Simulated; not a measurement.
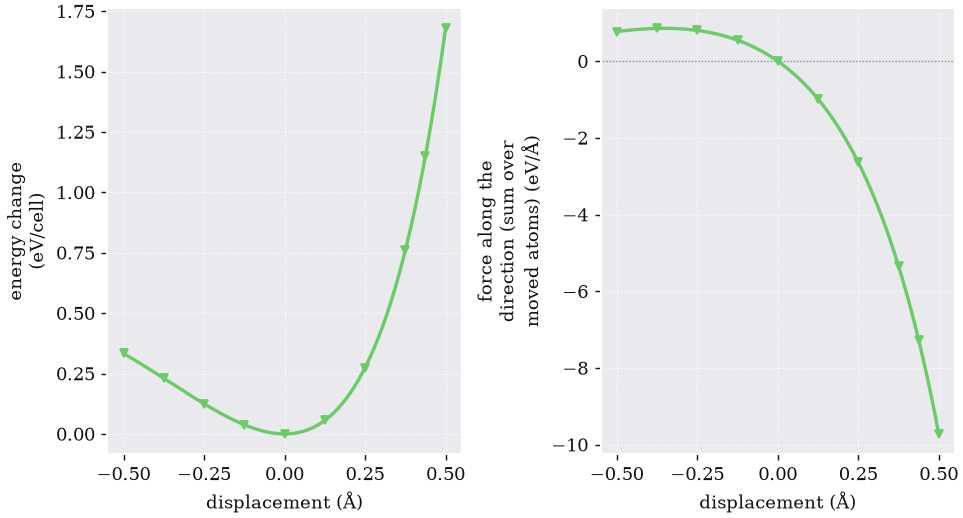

The figure shows the energy change and force along the direction (sum over moved atoms) against displacement for ZnS, space group F-43m (No. 216).

Starting cell:
```xyz
2
Lattice="0.0000 2.6945 2.6945 2.6945 0.0000 2.6945 2.6945 2.6945 0.0000" Properties=species:S:1:pos:R:3 pbc="T T T"
Zn    0.0000    0.0000    0.0000
S     4.0418    4.0418    4.0418
```

Method: all atoms of one element of a crystal moved along a line, all else fixed, by plane-wave density functional theory with PAW datasets, free energies less that of the undisturbed cell; scalar-relativistic. Level: r2SCAN, no spin polarisation.

- wave cutoff: 500 eV
- k mesh: 8×8×8
- occupations: Gaussian
- smearing width: 0.05 eV
- k shift: (0, 0, 0) (mesh steps)
- start: relaxed
- moved element: S
- direction: (0.5774, −0.5774, −0.5774) (Cartesian unit vector)

**Is the starting structure at a minimum along this coordinate?**

Yes: the energy rises on both sides of the starting structure, which is therefore a minimum along this path.

**Read off the course of the force along the direction (sum over moved atoms).**

It goes from 0.8 eV/Å at displacement −0.5000 Å to −9.7 eV/Å at 0.5000 Å, not monotonically, with a high of 0.9 eV/Å at −0.3750 Å, and changes sign near 0.00 Å.

**What does the calculation give for the harmonic force constant k (E = k x²/2 near the start)?**

5.91 eV/Å².

Time and hardware: 10 of the runs behind this (r2SCAN single point; inputs of 2 atoms) needed 3.8 to 9.5 s of wall time each (median 6.8 s), on one thread of Intel Xeon at 2.7 GHz. Launch command: `dft run input.yaml --threads 1 --pin off --max-ram 2560MiB --backend cpu --events-out ev --progress --plain --runs-dir out`. The hosts were shared with other jobs. The program was a development build.
